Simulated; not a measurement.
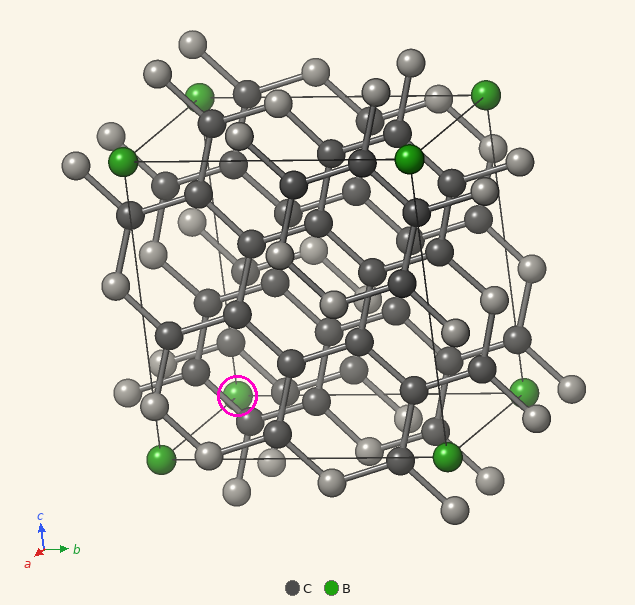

The image is a ball-and-stick drawing of a crystal, viewed slightly off an axis. The outline marks the simulation cell. Atoms outside the box are added where they are bonded to one inside, in fainter colours.

Unit-cell dimensions: a = 7.135 Å, b = 7.433 Å, c = 7.433 Å, α = 70.11°, β = 61.32°, γ = 61.32°.

The composition is BC32.

**How is C coordinated?**

Each C has three C in a trigonal planar arrangement at about 1.4 Å.

**Look at the ringed atom: what is it and what does it bond to?**

It is a boron atom to which the drawing's distance rule gives no bond; its nearest neighbours are twelve C at about 2.4 Å.

**What extended units do the bonds make?**

The contacts within bonding distance build C layers parallel to (211); B atoms get no bond from the drawing's distance rule.

Its origin is a structure listed in the Materials Project, repeated into a supercell with a point defect put in. Later steps of the study changed the cell or its atoms. A calculation with the program used it as input.

The PBE+D3(BJ) path search behind this (33 atoms in its input) took 32 min of wall time on 4 threads of Intel Xeon Platinum 8259CL (Skylake/Cascade Lake), with a peak memory of 3.9 GiB. The host was shared, and the program was a development build.
